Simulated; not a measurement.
Input file:

```
crystal:
  lattice:
    - [0.0, 2.8013123792, 2.8013123792]
    - [2.8013123792, 0.0, 2.8013123792]
    - [2.8013123792, 2.8013123792, 0.0]
  atoms:
    - { symbol: P, position: [0.0, 0.0, 0.0] }
    - { symbol: Ir, position: [0.25, 0.25, 0.25] }
    - { symbol: Ir, position: [0.75, 0.75, 0.75] }
basis:
  ecutwfc: 500
kpoints:
  mp_grid: { grid: [14, 14, 14] }
hamiltonian:
  xc: r2scan
scf:
  occupations: { method: gaussian, width: 0.1 }
output:
  forces: true
  stress: true
  eigenvalues: true
  write_density: true
  write_potential: true
  elf: true
  volumetric_format: npy
```

Launched as:

```sh
dft run input.yaml --threads 1 --pin off --max-ram 2560MiB --backend cpu --events-out ev --progress --plain --runs-dir out
```

Below, planes, directions and counts refer to the conventional cell (a = 5.60 Å, b = 5.60 Å, c = 5.60 Å, α = 90.00°, β = 90.00°, γ = 90.00°).

Space group Fm-3m; changed on purpose from its base cell (volume × 1.03); computed pressure about −8 GPa in this cell; computed without spin polarisation.

These are results of DFT r2SCAN, scalar-relativistic, plane waves, PAW, not measurements.

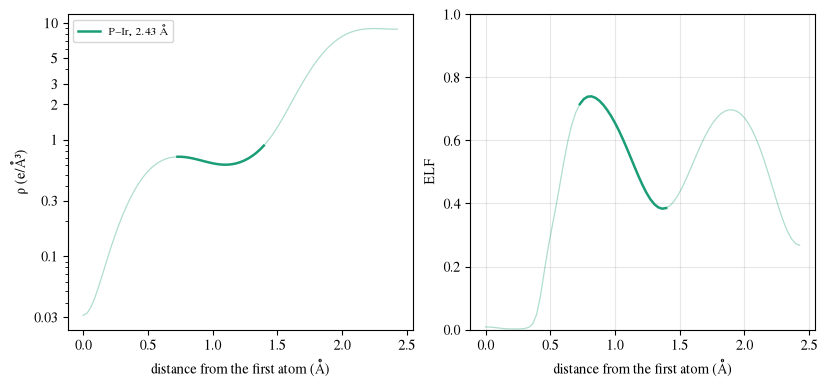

PIr₂. Valence charge density (pseudo) and electron localisation function along straight lines between neighbouring atoms. Thin, pale parts lie inside the atomic spheres.

The density is the valence pseudo-density of a PAW calculation; it isn't the true density close to the nuclei.

### What can be read from the curves?

P–Ir (2.43 Å): ρ is about 0.64 e/Å³ halfway; the ELF peaks at about 0.75 in the valence shell of P, 0.8 Å from its nucleus, and is about 0.45 at the midpoint.

A run of the r2SCAN single point behind this (3 atoms in its input) took 14 s (wall time) on one thread of Arm Neoverse V2. The host was shared, so the time is rough. The program was a development build.
